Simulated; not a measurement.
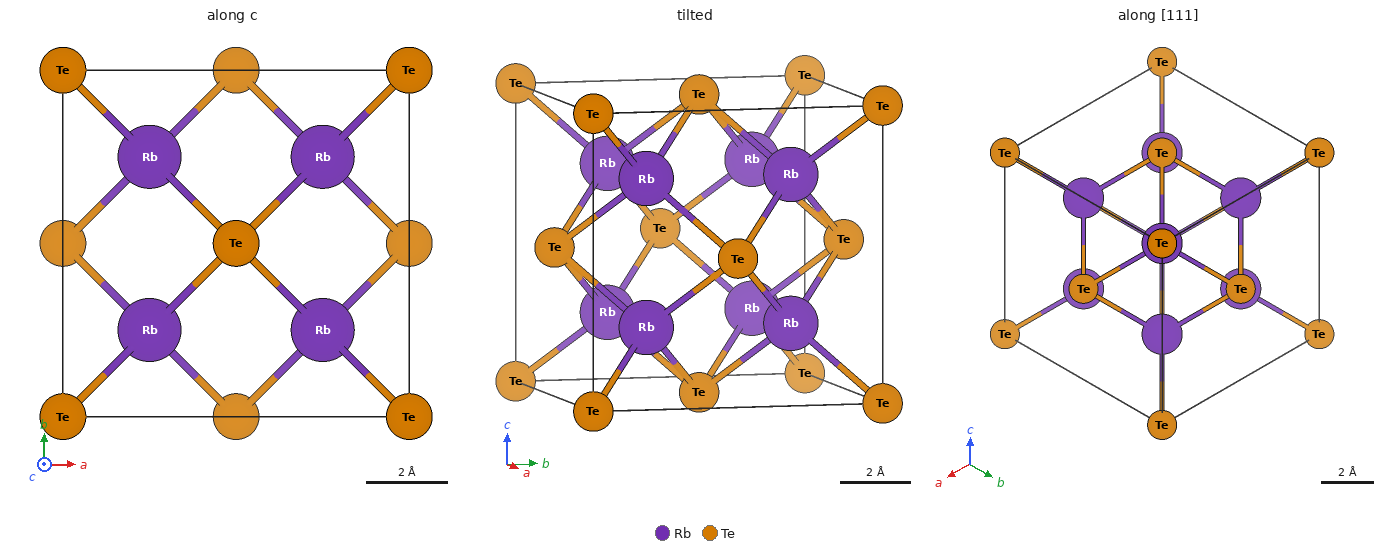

View along the c axis, slightly off an axis and along [111], drawn as a ball-and-stick model. Atoms at the boundary of the conventional unit cell (the box) are drawn once for each face, edge or corner they touch.

Question: Count the atoms and give the formula.

Answer: Rb₂Te. The cell holds 8 Rb, 4 Te, counting shared atoms by their share.

Question: What are the crystal system and the lattice centring?

Answer: Face-centred cubic.

Question: Describe the connectivity.

Answer: The bonds build a three-dimensional framework.

The model was built from a structure listed in the Materials Project. Earlier steps of the study may have refined or changed the cell and positions. It was the input of a calculation with the program.

Timing: the PBE single point behind this (3 atoms in its input) needed 3.1 s of wall time on one thread of Intel Xeon Platinum 8259CL (Skylake/Cascade Lake), with a peak memory of 0.44 GiB. The host was shared, and the program was a development build.
